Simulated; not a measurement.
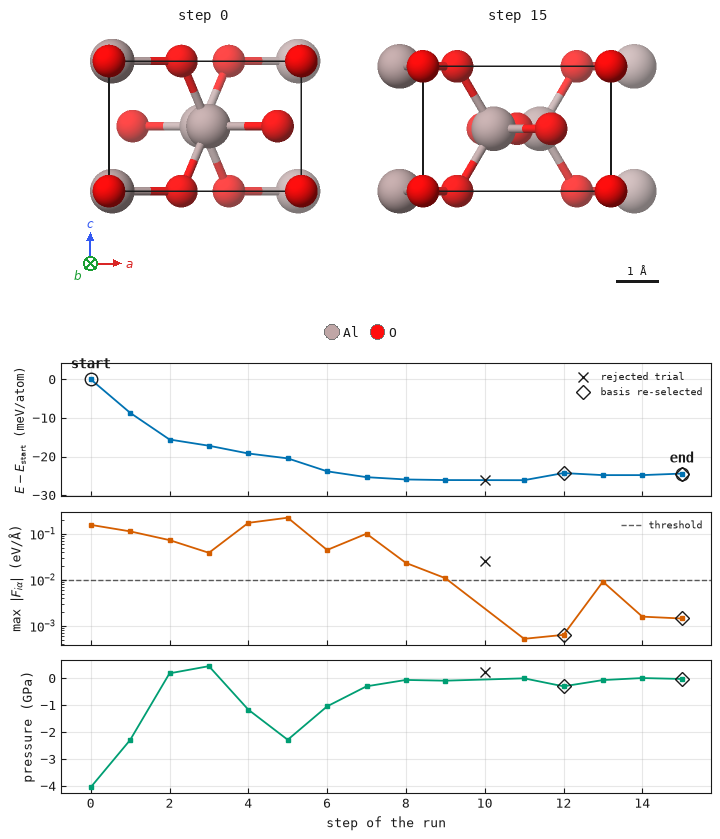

First and last geometry of a relaxation of a crystal of Al$_{2}$O$_{3}$ (set up in Pnnm), with the history of the run. Style: ball-and-stick. Shown: the cell of the calculation, along the b axis.

The run lets cell and atoms move.

These are results of Kohn-Sham DFT of a periodic cell, PBEsol with D3(BJ), built-in PAW, not measurements.

The input:
```yaml
crystal:
  lattice:
    - [4.613777, 0.0, 0.0]
    - [0.0, 9.563279, 0.0]
    - [0.0, 0.0, 3.119862]
  atoms:
    - { symbol: Al, position: [0.982975, 0.824573, 0.0] }
    - { symbol: Al, position: [0.017025, 0.175427, 0.0] }
    - { symbol: Al, position: [0.482975, 0.675427, 0.5] }
    - { symbol: Al, position: [0.517025, 0.324573, 0.5] }
    - { symbol: O, position: [0.5, 0.5, 0.5] }
    - { symbol: O, position: [0.123635, 0.75305, 0.5] }
    - { symbol: O, position: [0.376365, 0.25305, 0.0] }
    - { symbol: O, position: [0.623635, 0.74695, 0.0] }
    - { symbol: O, position: [0.0, 0.0, 0.0] }
    - { symbol: O, position: [0.876365, 0.24695, 0.5] }
hamiltonian:
  xc: pbesol
  pseudopotentials: { kind: paw }
  dispersion: d3bj
kpoints:
  mp_grid: { grid: [6, 3, 9] }
scf:
  occupations: { method: fermi_dirac, width: 0.05 }
output:
  forces: true
  stress: true
  eigenvalues: true
  write_density: true
  write_potential: true
  elf: true
  volumetric_format: npy
relax:
  f_tol: 0.01
  max_steps: 40
  cell: { stress_tol: 0.05 }
```

Run as
```bash
dft run input.yaml --threads 4 --pin off --max-ram 11264MiB --backend cpu --events-out ev --progress --plain --runs-dir out
```

Q: What do the curves and the structures tell?

A: It converged. The largest moves relative to the cell, 0.94 Å, are those of O atoms. By element the largest moves are O 0.94 Å, Al 0.64 Å. The drawn cell changes as follows: a 4.614 → 4.510 Å (−2.3 %), b 9.563 → 9.543 Å (−0.2 %), c 3.120 → 2.993 Å (−4.1 %); the volume changes by −6.4 %. Near-neighbour distances that change, for instance: Al–O 1.823 → 1.792 Å, Al–O 1.679 → 1.675 Å. Bond angles that change, for instance: O–Al–O 116.8° → 110.9°, O–Al–O 117.7° → 113.3°, Al–O–Al 117.7° → 113.3°. The space group stays Pnnm (No. 58). After 12 accepted moves (15 points after the start) the energy has fallen by 24.4 meV per atom. Largest force component: 0.16 eV/Å at the start, 0.0014 eV/Å at the end. The pressure goes from −4.05 to −0.03 GPa. The line search rejected the trial step at point 10 of the run, counted from 0. At 2 points the geometry stayed and the basis and grid were re-selected for the new cell (energy shift of 1.8 meV per atom at most each time).

```csv
step,"E − E(0), meV/atom","largest force component, eV/Å","pressure, GPa","volume, Å³/atom",note
0,0.00,0.1567,-4.05,13.766,
1,-8.66,0.1131,-2.29,13.615,
2,-15.59,0.0731,0.18,13.463,
3,-17.20,0.0387,0.45,13.487,
4,-19.21,0.1733,-1.17,13.626,
5,-20.47,0.2241,-2.28,13.599,
6,-23.83,0.0446,-1.04,13.351,
7,-25.34,0.1007,-0.30,13.141,
8,-25.94,0.0233,-0.06,13.042,
9,-26.09,0.0109,-0.09,13.007,
10,-26.14,0.0252,0.22,12.988,rejected
11,-26.12,0.0005,0.00,13.000,
12,-24.28,0.0006,-0.30,13.000,"same geometry, new basis"
13,-24.81,0.0091,-0.07,12.880,
14,-24.81,0.0016,0.01,12.881,
15,-24.41,0.0014,-0.03,12.881,"same geometry, new basis"
```

A run of the PBEsol+D3(BJ) cell relaxation behind this (10 atoms in its input) took 56 s (wall time) on 4 threads of Arm Neoverse V1, with a peak memory of 0.52 GiB. The host was shared, so the time is rough. The program was a development build.
